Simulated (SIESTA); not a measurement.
## MnPt$_{3}$: 6 runs along one coordinate

System: MnPt$_{3}$ (Pm-3m, 4 atoms in the cell).
Method: Kohn-Sham DFT of a periodic cell, PBEsol, PseudoDojo 0.4 standard, converted to PSML, spin-polarised (SIESTA 5.4.2).

The 6 runs differ only in the geometry, by an even scaling of the cell at fixed fractional positions. The structure derives from an entry of the Crystallography Open Database.

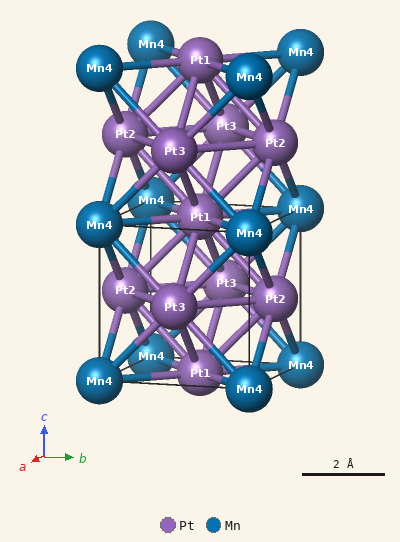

Figure 1. The structure of run 4 (ball-and-stick view of the cell of the calculation, repeated 1 × 1 × 2, seen slightly off an axis; atoms are numbered from 1 in the order of the input). An atom can appear more than once, as a periodic image.

## Input of run 4
```
SystemName                      MnPt3
SystemLabel                     MnPt3
NumberOfSpecies                 2
NumberOfAtoms                   4
%block ChemicalSpeciesLabel
  1  78 Pt
  2  25 Mn
%endblock ChemicalSpeciesLabel

LatticeConstant                 1.0 Ang
%block LatticeVectors
     3.9000000000     0.0000000000     0.0000000000
     0.0000000000     3.9000000000     0.0000000000
     0.0000000000     0.0000000000     3.9000000000
%endblock LatticeVectors
AtomicCoordinatesFormat         Fractional
%block AtomicCoordinatesAndAtomicSpecies
     0.5000000000     0.5000000000     0.0000000000  1  Pt
     0.5000000000     0.0000000000     0.5000000000  1  Pt
     0.0000000000     0.5000000000     0.5000000000  1  Pt
     0.0000000000     0.0000000000     0.0000000000  2  Mn
%endblock AtomicCoordinatesAndAtomicSpecies

%block kgrid.MonkhorstPack
    7   0   0  0.0
    0   7   0  0.0
    0   0   7  0.0
%endblock kgrid.MonkhorstPack
XC.Functional                   GGA
XC.Authors                      PBEsol
PAO.BasisSize                   DZP
PAO.EnergyShift                 0.003 Ry
Mesh.Cutoff                     800 Ry
Spin                            polarized
%block DM.InitSpin
    1   0.000
    2   0.000
    3   0.000
    4   4.000
%endblock DM.InitSpin
OccupationFunction              FD
ElectronicTemperature           0.05 eV
MaxSCFIterations                200
SCF.MustConverge                false
SCF.Mixer.Method                Pulay
SCF.Mixer.Weight                0.1
SCF.Mixer.History               10
SCF.DM.Tolerance                5.0e-05
SCF.H.Tolerance                 1.0e-03 eV
WriteForces                     true
Charge.Mulliken                 end
%block PAO.Basis
  Pt 5
  n=5 0 2
    2.732 0.000
  n=6 0 2
    7.268 0.000
  n=5 1 2
    3.260 0.000
  n=6 1 1
    7.268
  n=5 2 2
    5.669 0.000
  Mn 5
  n=3 0 2
    2.738 0.000
  n=4 0 2
    7.595 0.000
  n=3 1 2
    3.070 0.000
  n=4 1 1
    7.595
  n=3 2 2
    5.098 0.000
%endblock PAO.Basis
```

Command:
```bash
siesta < MnPt3.fdf > MnPt3.out 2>&1
```

Run 3 differs from it as follows:
```diff
-     3.9000000000     0.0000000000     0.0000000000
-     0.0000000000     3.9000000000     0.0000000000
-     0.0000000000     0.0000000000     3.9000000000
+     3.8738247147     0.0000000000     0.0000000000
+     0.0000000000     3.8738247147     0.0000000000
+     0.0000000000     0.0000000000     3.8738247147
```

## Results, with one run withheld

| run | volume per atom (Å³) | free energy per atom, from the lowest run given (meV) | pressure (GPa) |
| --- | --- | --- | --- |
| 1 | 13.940 | 26.90 | 14.23 |
| 2 | 14.237 | 6.85 | 7.65 |
| 3 | 14.533 | ? | ? |
| 4 | 14.830 | 0.00 | −3.64 |
| 5 | 15.126 | 10.77 | −7.93 |
| 6 | 15.423 | 29.26 | −11.95 |

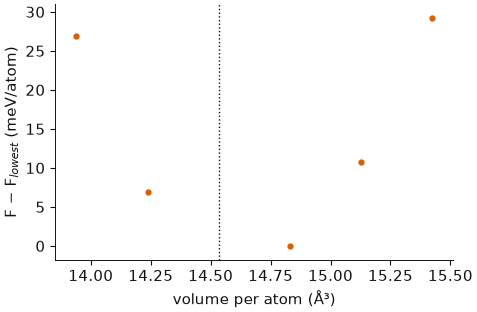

Figure 2. Free energy per atom of the runs given; the dotted line marks run 3.

Estimate the energy of run 3 from the others.

A cubic polynomial in V^(−2/3) (the Birch–Murnaghan form), fitted to the 5 runs given, misses them by at most 0.06 meV per atom. With x = V^(−2/3) − 0.16669 Å⁻², it reads F = −1.9072 − 958.74 x + 9.5079e+05 x² + 3.7519e+06 x³ (meV per atom). At run 3 it gives −1.64 meV per atom, and the run itself gives −1.87. The slope of the fit gives a pressure −dF/dV of 1.72 GPa there, and the run prints 1.81 GPa. The two needn't agree exactly: the fit is approximate, and the printed stress carries an error of its own. The fit has its minimum at 14.628 Å³ per atom, where V d²F/dV² gives 260 GPa: the bulk modulus at this level, since symmetry fixes the shape and the positions.

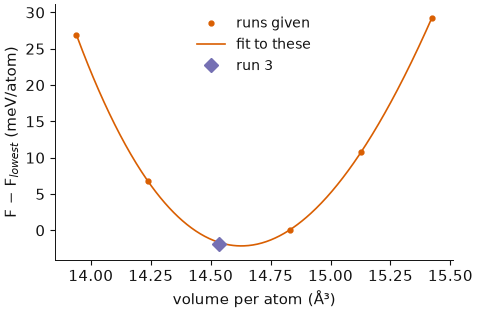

Figure 3. The fit and the withheld run.

## Some lines of the output (run 3)
```
[...]
outcell: Cell volume (Ang**3)        :     58.1326
stepf: Fermi-Dirac step function
siesta: Etot    =    -13608.750225
siesta: FreeEng =    -13608.769728
        iscf     Eharris(eV)        E_KS(eV)     FreeEng(eV)     dDmax    Ef(eV) dHmax(eV)
siesta: E_KS(eV) =           -13617.8114
siesta: E_KS - E_eggbox =    -13617.8114
siesta: Etot    =    -13617.811439
siesta: FreeEng =    -13617.835281
siesta:         Fermi =      -3.687983
siesta: Cell volume =         58.132620 Ang**3
    Orbital volume contribution        =           3.700180 eV
```

Notes: Points of doubt noted for this run: mulliken charges of long orbitals. Spin–orbit coupling is left out, which matters for Pt. With a small basis of atomic orbitals these values can differ much from converged plane-wave results.

Cost: 6 timed runs behind this (PBEsol single point; inputs of 4 atoms) took 4.3 to 6.3 min of wall time each (median 5.3 min), on one thread of AMD EPYC 7R43 (Zen 3). The hosts were shared with other jobs.
